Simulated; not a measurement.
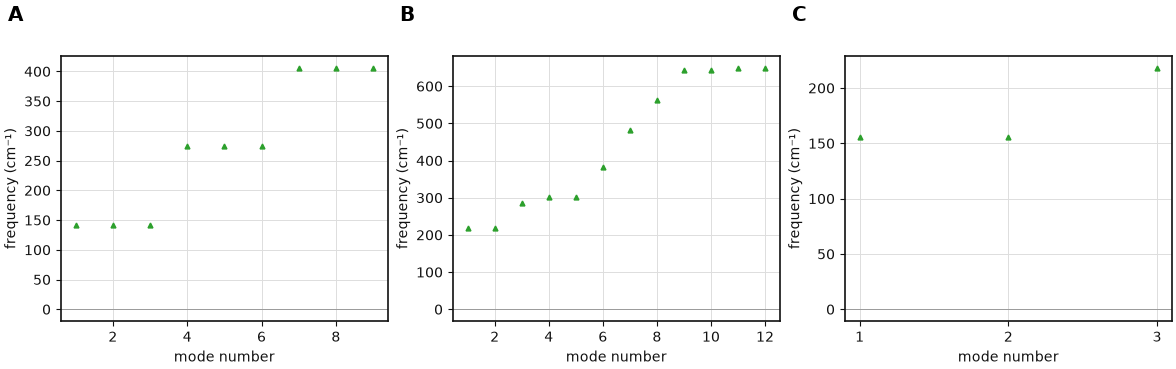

Each panel shows the zone-centre optical phonon frequencies (the three acoustic modes are left out) for one of these solids: LiZn, Fd-3m (No. 227), 14.2 Å³/atom; MgAl₂C₂, P-3m1 (No. 164), 11.4 Å³/atom; NbRh, P4/mmm (No. 123), 15.3 Å³/atom.

Calculation: harmonic phonon frequencies at the zone centre with atoms at rest in the given cell, without the long-range term of polar modes, the three translations left out, imaginary frequencies are negative; plane waves with PAW datasets, Γ-centred k mesh. Level: PBEsol, no spin polarisation.

Q: Match the panels to the solids.

A: A is LiZn (modes from 141.4 to 405.4 cm⁻¹); B is MgAl₂C₂ (modes from 219.5 to 648.4 cm⁻¹); C is NbRh (modes from 155.4 to 217.9 cm⁻¹).

For LiZn, limits of the calculation: metal sensitive to the k mesh.

For NbRh, limits of the calculation: metal sensitive to the k mesh.

Run times: 3 timed runs behind this (PBEsol phonon) needed 63 s to 5.5 min of wall time each, on one thread of Arm Neoverse V1. The hosts were shared, and the program was a development build.
